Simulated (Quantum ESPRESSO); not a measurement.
# Energy of CoSi along an even scaling of the cell

System: CoSi (8 atoms in the cell).
Method: Kohn-Sham DFT of a periodic cell, RPBE with D3, PseudoDojo 0.4.1 SR PBE standard, spin-polarised (Quantum ESPRESSO 7.5).

The 7 runs differ only in the geometry, by an even scaling of the cell at fixed fractional positions. The structure derives from an entry of the Crystallography Open Database.

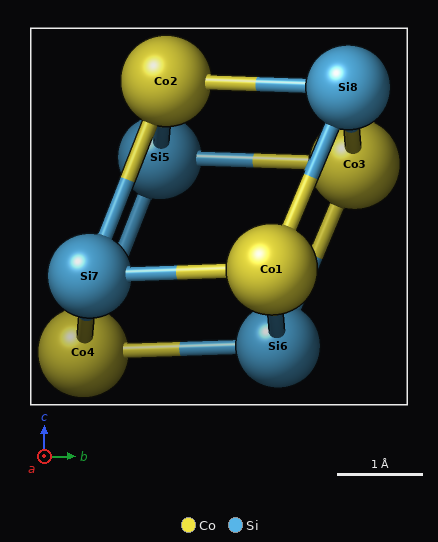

Figure 1. The structure of run 4 (ball-and-stick view of the cell of the calculation, along the a axis; atoms are numbered from 1 in the order of the input).

**Input of run 4**
```
&CONTROL
  calculation = 'scf'
  prefix = 'pwscf'
  outdir = './tmp'
  pseudo_dir = './pseudo'
  tprnfor = .true.
  tstress = .true.
  disk_io = 'nowf'
/
&SYSTEM
  ibrav = 0
  nat = 8
  ntyp = 2
  ecutwfc = 96
  nbnd = 58
  input_dft = 'rpbe'
  occupations = 'smearing'
  smearing = 'fd'
  degauss = 0.00367493
  nspin = 2
  starting_magnetization(1) = 0.1176
  starting_magnetization(2) = 0
  vdw_corr = 'grimme-d3'
  dftd3_version = 3
/
&ELECTRONS
  conv_thr = 1.6d-09
  electron_maxstep = 120
  mixing_beta = 0.3
/
ATOMIC_SPECIES
Co    58.9332 Co.upf
Si    28.0850 Si.upf
CELL_PARAMETERS angstrom
   4.4380000000    0.0000000000    0.0000000000
   0.0000000000    4.4380000000    0.0000000000
   0.0000000000    0.0000000000    4.4380000000
ATOMIC_POSITIONS crystal
Co     0.8600000000    0.6400000000    0.3600000000
Co     0.6400000000    0.3600000000    0.8600000000
Co     0.3600000000    0.8600000000    0.6400000000
Co     0.1400000000    0.1400000000    0.1400000000
Si     0.1570000000    0.3430000000    0.6570000000
Si     0.3430000000    0.6570000000    0.1570000000
Si     0.6570000000    0.1570000000    0.3430000000
Si     0.8430000000    0.8430000000    0.8430000000
K_POINTS automatic
3 3 3 0 0 0
```

Command:
```bash
OMP_NUM_THREADS=1 pw.x -in pw.in > pw.out
```

Run 6 differs from it as follows:
```diff
-   4.4380000000    0.0000000000    0.0000000000
-   0.0000000000    4.4380000000    0.0000000000
-   0.0000000000    0.0000000000    4.4380000000
+   4.4964014342    0.0000000000    0.0000000000
+   0.0000000000    4.4964014342    0.0000000000
+   0.0000000000    0.0000000000    4.4964014342
```

**Results, with one run withheld**

```tsv
run	volume per atom (Å³)	free energy per atom, from the lowest run given (meV)	pressure (GPa)
1	10.271	10.89	9.39
2	10.489	1.87	3.84
3	10.708	0.00	−1.08
4	10.926	4.48	−5.48
5	11.145	14.61	−9.38
6	11.363	?	?
7	11.582	49.33	−15.91
```

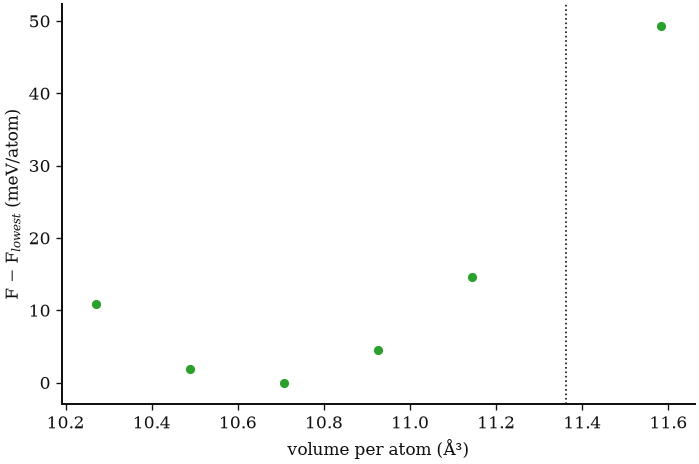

Figure 2. Free energy per atom of the runs given; the dotted line marks run 6.

Fit the runs given and predict run 6.

A cubic polynomial in V^(−2/3) (the Birch–Murnaghan form), fitted to the 6 runs given, misses them by at most 0.01 meV per atom. With x = V^(−2/3) − 0.20417 Å⁻², it reads F = 1.9887 − 1868.3 x + 4.0376e+05 x² + 8.1159e+05 x³ (meV per atom). At run 6 it gives 29.71 meV per atom, and the run itself gives 29.75. The slope of the fit gives a pressure −dF/dV of −12.78 GPa there, and the run prints −12.85 GPa. The two needn't agree exactly: the fit is approximate, and the printed stress carries an error of its own. The fit has its minimum at 10.659 Å³ per atom, where V d²F/dV² gives 233 GPa. Cell shape and fractional positions are held, so this is the stiffness under even scaling; the relaxed bulk modulus wasn't computed.

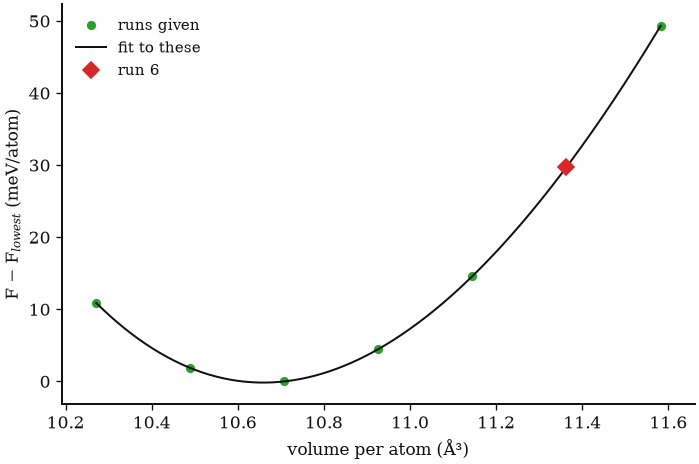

Figure 3. The fit and the withheld run.

**Some lines of the output (run 6)**
```
[...]
     total energy              =   -1259.10972978 Ry
     total energy              =   -1259.11029723 Ry
     total energy              =   -1259.11081284 Ry
     total energy              =   -1259.11084299 Ry
     total energy              =   -1259.11083725 Ry
     total energy              =   -1259.11084566 Ry
     total energy              =   -1259.11084547 Ry
     total energy              =   -1259.11084650 Ry
     total energy              =   -1259.11084667 Ry
     the Fermi energy is    16.1936 ev
!    total energy              =   -1259.11084669 Ry
     The total energy is F=E-TS. E is the sum of the following terms:
     Computing stress (Cartesian axis) and pressure
          total   stress  (Ry/bohr**3)                   (kbar)     P=     -128.46
```

Notes: Also noted for this run: potentials made for another functional. Points of doubt noted for this run: coarse mesh; potentials made for another functional.

Time and hardware: 7 timed runs behind this (RPBE+D3 single point; inputs of 8 atoms) took 1.9 to 2.5 min of wall time each (median 2.2 min), on one thread of Arm Neoverse V2. The hosts were shared with other jobs, which can slow a run.
